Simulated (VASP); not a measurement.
# Energy of NiO₂ along an even scaling of the cell

System: NiO₂ (C2/m, 3 atoms in the cell).
Method: Kohn-Sham DFT of a periodic cell, PBEsol, VASP PAW PBE potentials, recommended, spin-polarised (VASP 6.6.1).

The 7 runs differ only in the geometry, by an even scaling of the cell at fixed fractional positions. The structure derives from an entry of the Crystallography Open Database.

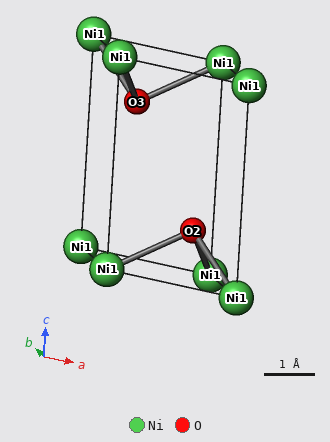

Figure 1. The structure of run 4 (ball-and-stick view of the reduced cell, seen slightly off an axis; atoms are numbered from 1 in the order of the input).

**INCAR of run 4**
```
SYSTEM = NiO2
ALGO = Normal
EDIFF = 1E-7
ENCUT = 520
GGA = PS
ISIF = 2
ISMEAR = -1
ISPIN = 2
LASPH = .TRUE.
LCHARG = .TRUE.
LELF = .TRUE.
LMAXMIX = 4
LORBIT = 11
LREAL = .FALSE.
LVHAR = .TRUE.
LWAVE = .FALSE.
MAGMOM = 1 0 0
NBANDS = 22
NELM = 120
PREC = Accurate
SIGMA = 0.05
```

**KPOINTS of run 4**
```
k-points
0
G
  11 11 6
  0 0 0
```

**POSCAR of run 4**
```
NiO2
1.0
    2.4377000000     -1.4070500000      0.0000000000
    2.4377000000      1.4070500000      0.0000000000
   -1.6073222799      0.0000000000      4.5253057372
Ni O
1 2
Direct
    0.0000000000      0.0000000000      0.0000000000
    0.2620000000      0.2620000000      0.7690000000
    0.7380000000      0.7380000000      0.2310000000
```

Command:
```bash
cat potpaw_PBE.64/Ni/POTCAR potpaw_PBE.64/O/POTCAR > POTCAR
mpirun -np 1 vasp_std > vasp.out
```

Run 2 has the same physical settings and fractional positions; its lattice vectors (Å) are:
```
   2.404754   -1.388033    0.000000
   2.404754    1.388033    0.000000
  -1.585599    0.000000    4.464145
```

**Results, with one run withheld**

```tsv
run	volume per atom (Å³)	free energy per atom, from the lowest run given (meV)	pressure (GPa)	gap on the mesh (eV)
1	9.727	0.00	−6.66	0.70
2	9.934	?	?	?
3	10.141	26.20	−13.76	0.66
4	10.348	45.75	−16.72	0.65
5	10.555	68.93	−19.55	0.63
6	10.762	95.30	−21.89	0.62
7	10.969	124.49	−23.97	0.60
```

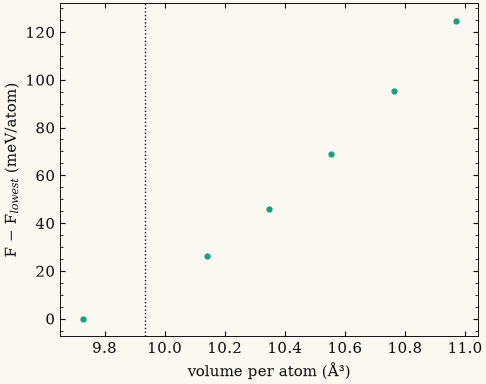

Figure 2. Free energy per atom of the runs given; the dotted line marks run 2.

What should run 2 give?

A cubic polynomial in V^(−2/3) (the Birch–Murnaghan form), fitted to the 6 runs given, misses them by under 0.01 meV per atom. With x = V^(−2/3) − 0.20984 Å⁻², it reads F = 51.596 − 8043.9 x + 2.7402e+05 x² + 4.6715e+05 x³ (meV per atom). At run 2 it gives 10.77 meV per atom, and the run itself gives 10.76. The slope of the fit gives a pressure −dF/dV of −10.22 GPa there, and the run prints −10.47 GPa. The two needn't agree exactly: the fit is approximate, and the printed stress carries an error of its own. The fit has no minimum inside this range. The gap on the mesh goes, without turning, from 0.70 eV in run 1 to 0.60 eV in run 7; run 2 has 0.68 eV. These are gaps of this functional on this mesh, which can miss the band edges; they aren't the measured gap.

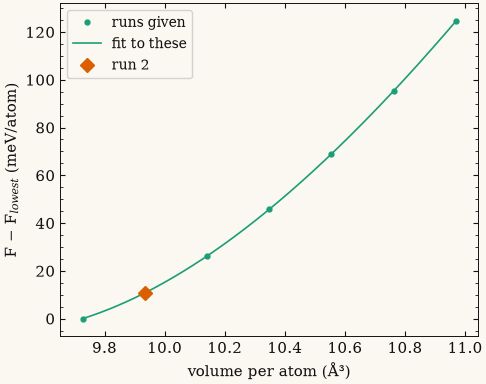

Figure 3. The fit and the withheld run.

**OSZICAR and lines of OUTCAR (run 2)**
```
N       E                     dE             d eps       ncg     rms          rms(c)
DAV:   1     0.150304300443E+03    0.15030E+03   -0.10588E+04 18550   0.116E+03
DAV:   2    -0.140558581586E+02   -0.16436E+03   -0.15045E+03 19492   0.290E+02
DAV:   3    -0.260031879470E+02   -0.11947E+02   -0.11759E+02 20852   0.818E+01
DAV:   4    -0.261502625991E+02   -0.14707E+00   -0.14701E+00 19564   0.912E+00
DAV:   5    -0.261533367809E+02   -0.30742E-02   -0.30741E-02 21084   0.133E+00    0.276E+01
DAV:   6    -0.343966776488E+02   -0.82433E+01   -0.34388E+01 22204   0.143E+02    0.487E+01
DAV:   7    -0.187125373626E+02    0.15684E+02   -0.16465E+01 20794   0.876E+01    0.678E+00
DAV:   8    -0.186350189240E+02    0.77518E-01   -0.19432E+00 25330   0.238E+01    0.353E+00
DAV:   9    -0.186790963189E+02   -0.44077E-01   -0.44251E-01 23378   0.180E+01    0.297E+00
DAV:  10    -0.185895974125E+02    0.89499E-01   -0.96612E-02 20546   0.903E+00    0.601E-01
DAV:  11    -0.185876175719E+02    0.19798E-02   -0.19767E-02 24388   0.333E+00    0.381E-01
DAV:  12    -0.185866757804E+02    0.94179E-03   -0.54104E-03 22764   0.149E+00    0.718E-02
DAV:  13    -0.185867009124E+02   -0.25132E-04   -0.35121E-04 19520   0.134E-01    0.446E-02
DAV:  14    -0.185866947161E+02    0.61963E-05   -0.15556E-05 24010   0.686E-02    0.105E-02
DAV:  15    -0.185866955489E+02   -0.83280E-06   -0.30235E-06 19646   0.163E-02    0.730E-03
DAV:  16    -0.185866953804E+02    0.16852E-06   -0.42844E-07 19596   0.116E-02    0.305E-03
DAV:  17    -0.185866952677E+02    0.11272E-06   -0.13919E-07 16068   0.105E-02    0.102E-03
DAV:  18    -0.185866952712E+02   -0.34759E-08   -0.49952E-08  9714   0.310E-03
   1 F= -.18586695E+02 E0= -.18586684E+02  d E =-.222463E-04  mag=     0.0000
[... from OUTCAR:]
  free energy    TOTEN  =       -18.58669527 eV
  energy without entropy =      -18.58667302  energy(sigma->0) =      -18.58668415
 E-fermi :   3.5091     XC(G=0): -11.5123     alpha+bet :-11.0357
  free  energy   TOTEN  =       -18.5866952712 eV
  energy  without entropy=      -18.5866730249  energy(sigma->0) =      -18.58668415
```

Notes: Semilocal DFT without U tends to delocalise the d electrons of such compounds and to underestimate the gap.

Wall-clock times with 3 atoms in the input: PBEsol single point, 98 s; PBEsol equation of state (6 runs), 98 s to 1.8 min each. They ran on one MPI rank of Intel Xeon 6975P-C (Granite Rapids). Each time covers all that its run computed. The hosts were shared with other jobs, which can slow a run.
